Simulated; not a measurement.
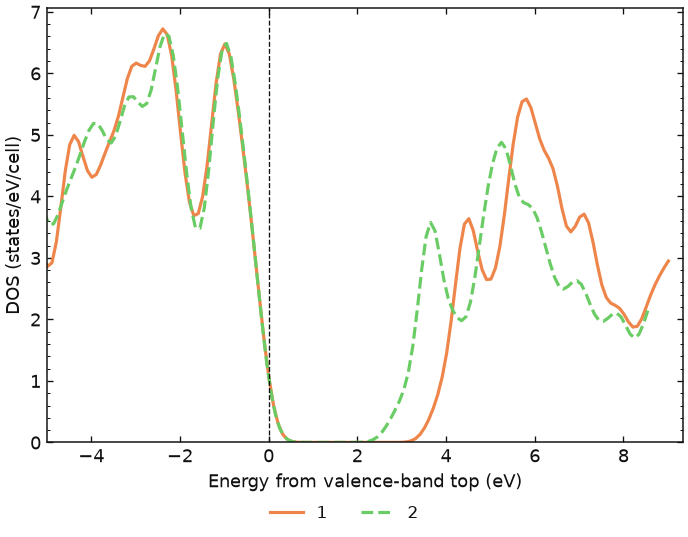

Total densities of states of Ta₂O₅, space group P2/m, 7 atoms in the cell (a = 3.84 Å, b = 3.86 Å, c = 6.78 Å, α = 90.00°, β = 105.57°, γ = 90.00°), by two methods on the same cell. The DOS curves are built from the levels of the k mesh with Gaussians 0.55 eV wide, which also blur the band edges; ripples of that width can come from the mesh. Each is counted from its own valence-band top.

> Which curve is which? The methods: r2SCAN+U (6.2 eV), r2SCAN.

1 is r2SCAN+U (6.2 eV); 2 is r2SCAN. r2SCAN+U (6.2 eV) gives a gap of 3.62 eV and r2SCAN gives a gap of 2.69 eV.

Settings. r2SCAN+U (6.2 eV): Ta d U = 6.2 eV, built-in PAW, no spin polarisation, no spin-orbit coupling, 7×7×4 k mesh, 500 eV cutoff, Fermi-Dirac smearing of 0.05 eV. r2SCAN: built-in PAW, no spin polarisation, no spin-orbit coupling, 7×7×4 k mesh, 500 eV cutoff, Fermi-Dirac smearing of 0.05 eV.

Gaps are the smallest over all k points computed. The k mesh misses the band edges, so the gap on the mesh is wider than the one along the path. Spin-orbit coupling is left out, which matters for Ta. The PAW data sets were made with another functional. The cell comes from a database of computed structures, and whether it is the stable form of this composition wasn't checked. LDA, GGA and most meta-GGA functionals understate gaps.

Wall-clock times with 7 atoms in the input: r2SCAN band structure, 6.5 s on 4 threads of Intel Xeon 6975P-C (Granite Rapids); r2SCAN+U band structure, 18 s on 4 threads of Arm Neoverse V2. Launch command: `dft run input.yaml --threads 4 --pin off --max-ram 11264MiB --backend cpu --events-out ev --progress --plain --runs-dir out`. This isn't a like-for-like benchmark. The hosts were shared, so the times are rough. The program was a development build.
